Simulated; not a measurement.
Cell and atoms:

```
CELL_PARAMETERS angstrom
3.80200 0.00000 0.00000
0.00000 3.80200 0.00000
0.00000 0.00000 4.83600
ATOMIC_POSITIONS crystal
Sn 0.00000 0.50000 0.23850
Sn 0.50000 0.00000 0.76150
O 0.00000 0.00000 0.00000
O 0.50000 0.50000 0.00000
```

### Give a crystallographic description of this input.

The formula is SnO. It belongs to space group P4/nmm (No. 129) and has a primitive tetragonal lattice. The cell has 4 atoms, namely 2 Sn, 2 O. Sn is coordinated by four O at 2.22 Å. O bonds to four Sn in a distorted tetrahedral arrangement at 2.22 Å. The contacts within bonding distance build SnO layers parallel to (001).

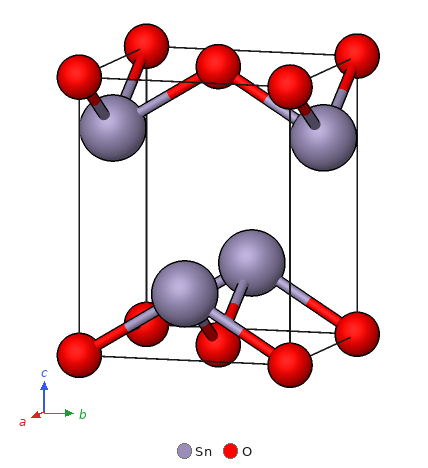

Drawn in the ball-and-stick manner and seen slightly off an axis. Atoms at the boundary of the conventional unit cell (the box) are drawn once for each face, edge or corner they touch.

Starting structure: a structure as deposited in the Crystallography Open Database. Earlier steps of the study may have refined or changed the cell and positions. It was run through an electronic-structure code as a DFT input.

At this level of theory the cell isn't at rest (compressed, at 4 GPa), so its distances can differ from those at equilibrium, the more so the softer the solid.

A run of the PBE single point behind this (4 atoms in its input) took 5.3 s on one thread of virtual AMD Turin (Zen 5), with a peak memory of 0.39 GiB. Launch command: `dft run input.yaml --threads 1 --pin off --max-ram 2560MiB --backend cpu --events-out ev --progress --plain --runs-dir out`. The host was shared, so the time is rough. The program was a development build.
